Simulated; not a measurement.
A series of calculations on KCdF₃

## 1. A change

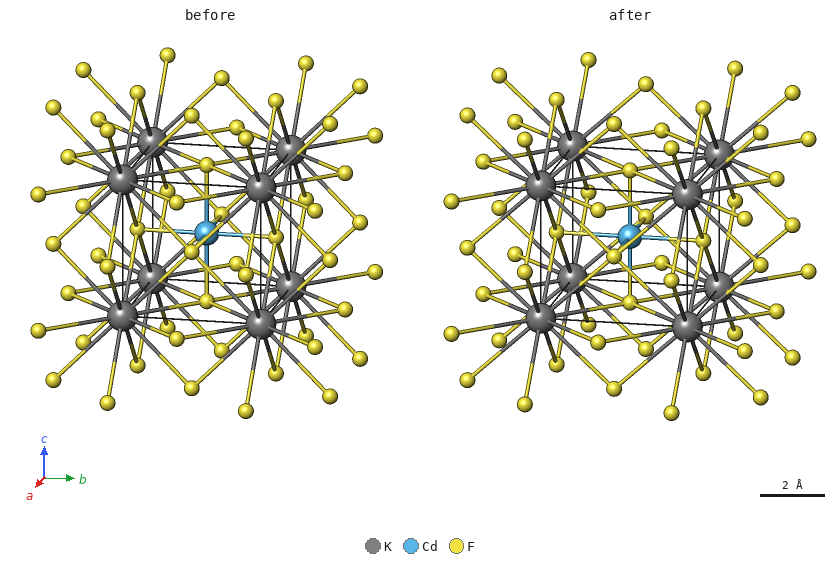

Left: crystalline KCdF₃ (set up in Pm-3m). Right: the same structure after one change, at the same scale. Style: ball-and-stick. Shown: the cell of the calculation, slightly off an axis.

These are results of an electronic-structure code, DFT PBE, scalar-relativistic, plane waves, PAW, not measurements. Set-up: plane-wave cutoff 420 eV; k-point mesh 6 × 6 × 6; occupations gaussian; smearing width 0.02 eV; no spin polarisation.

### Which change leads from the left to the right?

Biaxial strain in the a–b plane, +6.0 %, is applied. The c axis and the atoms are relaxed.

### What does the change do?

Cell: a = b 4.459 → 4.727 Å (+6.0 %), c 4.459 → 4.332 Å (−2.8 %). Volume +9.2 %. No atom moves by more than 0.005 Å relative to the cell. Near-neighbour distances before and after: F–K 3.153 → 3.206 to 3.342 Å, Cd–F 2.230 → 2.166 to 2.363 Å. The space group (tolerance 0.01 Å) goes from Pm-3m (No. 221) to P4/mmm (No. 123). Energy change: +37.4 meV per atom. The pressure goes from 0.0 to −3.3 GPa. The principal stresses (compression positive) are 0.0 GPa along c and −5.0 GPa across it. The gap on the k-mesh goes from 3.09 to 2.86 eV.

## 2. A change

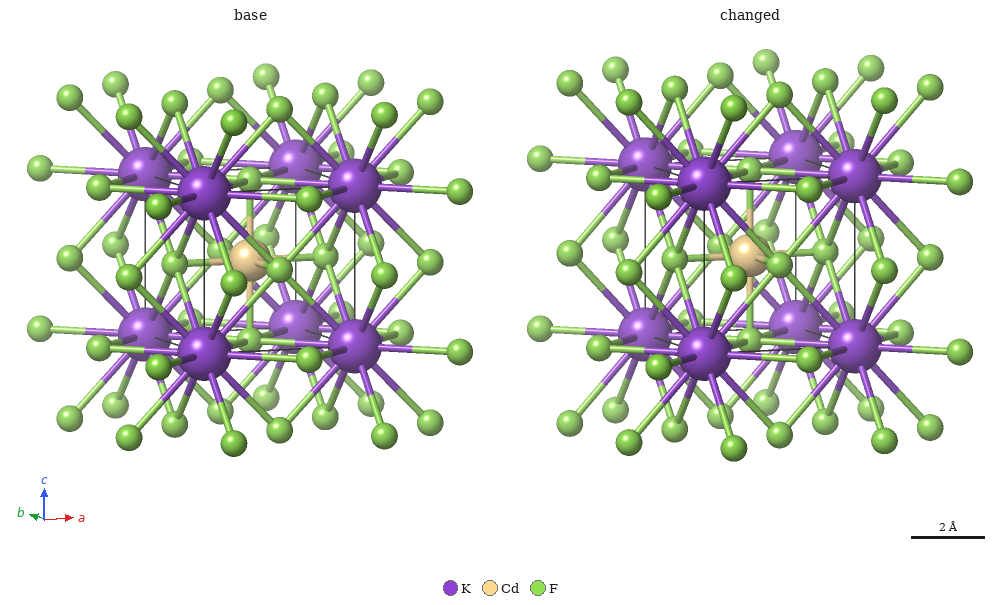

Left: a crystal of KCdF$_{3}$ (set up in Pm-3m). Right: the same structure after one change, at the same scale. Style: ball-and-stick. Shown: the cell of the calculation, slightly off an axis.

These are results of DFT PBE, scalar-relativistic, plane waves, PAW, not measurements. Settings: plane-wave cutoff 420 eV; k-point mesh 6 × 6 × 6; occupations gaussian; smearing width 0.02 eV; no spin polarisation.

**Which change leads from the left to the right?**

Strain along c alone, +6.0 %, is applied. Symmetry leaves the atoms no freedom, so this is a single point.

**How do the computed properties respond?**

It costs 16.3 meV per atom. The pressure goes from 0.0 to −2.5 GPa. The principal stresses (compression positive) are −4.4 GPa along c and −1.5 GPa across it. All forces vanish by symmetry. The gap on the k-mesh goes from 3.09 to 2.92 eV. Among the bonded contacts that change: Cd–F 2.230 → 2.230 to 2.363 Å, F–K 3.153 → 3.153 to 3.249 Å. The space group (tolerance 0.01 Å) goes from Pm-3m (No. 221) to P4/mmm (No. 123).

## 3. Series

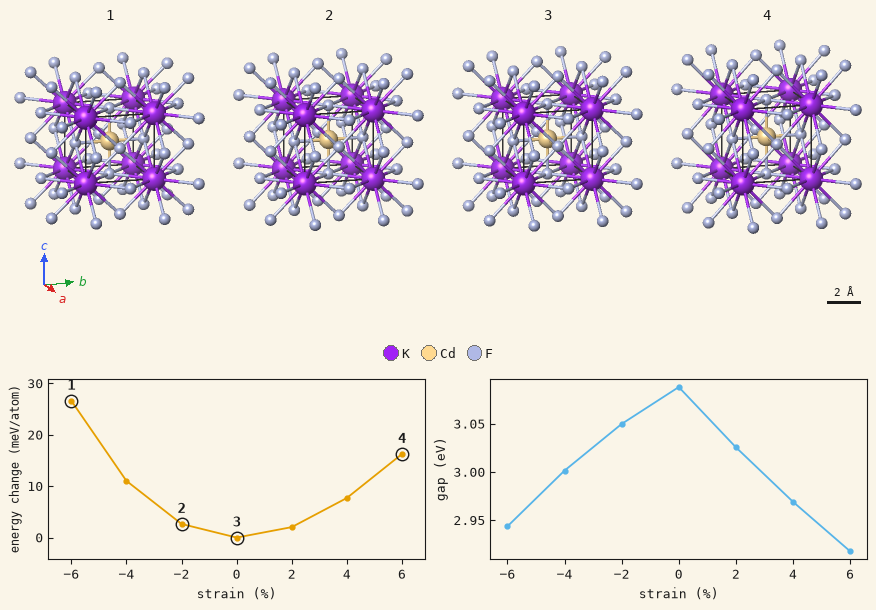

Members of a series of calculations on solid KCdF₃ (set up in Pm-3m), marked on the first curve. The picture is a ball-and-stick view of the cell of the calculation, seen slightly off an axis.

All numbers below come from DFT PBE, scalar-relativistic, plane waves, PAW. (plane-wave cutoff 420 eV; k-point mesh 6 × 6 × 6; occupations gaussian; smearing width 0.02 eV; no spin polarisation)

Question: Describe the series.

Answer: Strain along c alone, the other axes held, atoms relaxed. 1 (strain −6.0 %): energy change 26.6 meV/atom, volume 16.67 Å³ per atom, gap 2.94 eV. 2 (strain −2.0 %): energy change 2.7 meV/atom, volume 17.38 Å³ per atom, gap 3.05 eV. 3 (strain 0.0 %): energy change 0.0 meV/atom, volume 17.73 Å³ per atom, gap 3.09 eV. 4 (strain 6.0 %): energy change 16.3 meV/atom, volume 18.80 Å³ per atom, gap 2.92 eV. The rest compares 1 with 4. Cell: a = b unchanged at 4.459 Å, c 4.192 → 4.727 Å (+12.8 %). Volume +12.8 %. Among the bonded contacts that change: Cd–F 2.096 → 2.363 Å, F–K 3.060 → 3.249 Å.

Wall-clock times with 5 atoms in the input, where recorded: PBE single point (7 runs), 4.7 to 7.4 s each on one thread of Intel Xeon Platinum 8259CL (Skylake/Cascade Lake); PBE cell relaxation, 41 s on one thread of Arm Neoverse V2. Launch command: `dft run input.yaml --threads 1 --pin off --max-ram 2560MiB --backend cpu --events-out ev --progress --plain --runs-dir out`. Each time covers all that its run computed. The hosts were shared, so the times are rough. The program was a development build.
